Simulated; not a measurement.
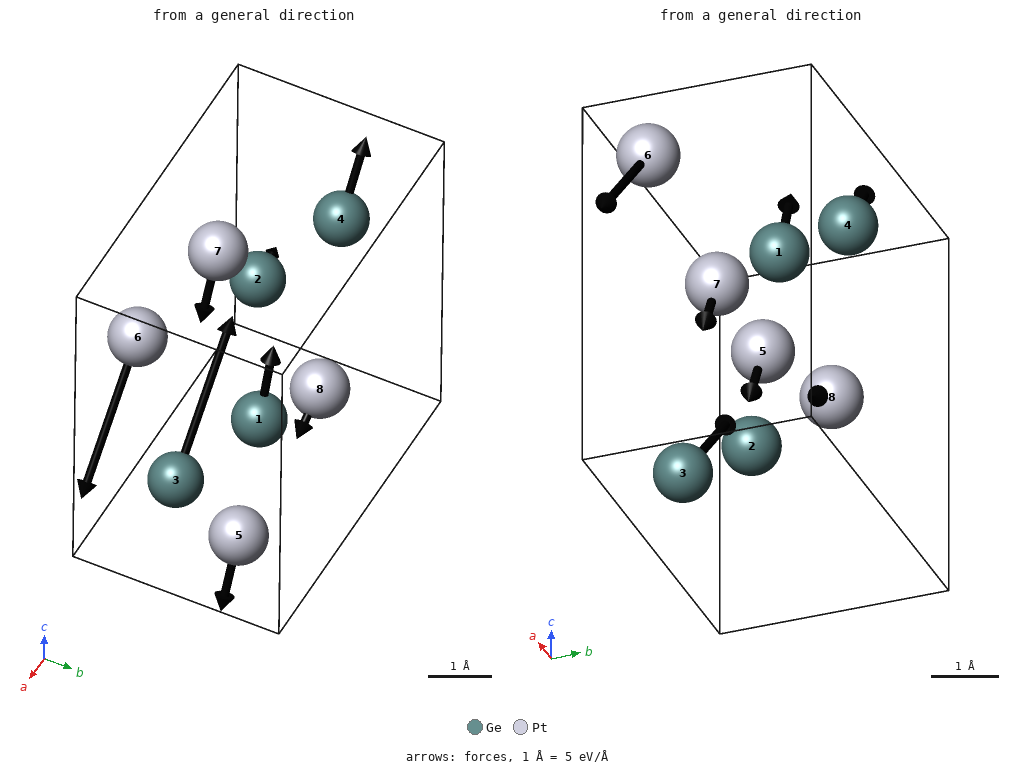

The image is a spheres-only drawing of a crystal, viewed from two general directions. The wireframe shows the simulation cell. The arrows are the computed forces on the atoms.

System: GePt. Method used: unnamed code, DFT PBEsol, scalar-relativistic, plane waves, PAW. It ran with plane waves to 420 eV, k-grid 8×10×8, Gaussian smearing of 0.15 eV, no spin polarisation.

> Are the atoms in equilibrium?

No. The atoms still feel forces of up to about 12 eV/Å, far above a usual threshold of 0.01 to 0.03 eV/Å.

It goes back to a structure as deposited in the Crystallography Open Database. The cell was then strained or its atoms displaced on purpose. It went into a calculation with the program.

Time and hardware: the PBEsol single point behind this (8 atoms in its input) took 4.6 min of wall time on 2 threads of Arm Neoverse N1, with a peak memory of 1.4 GiB. The host was shared, and the program was a development build.
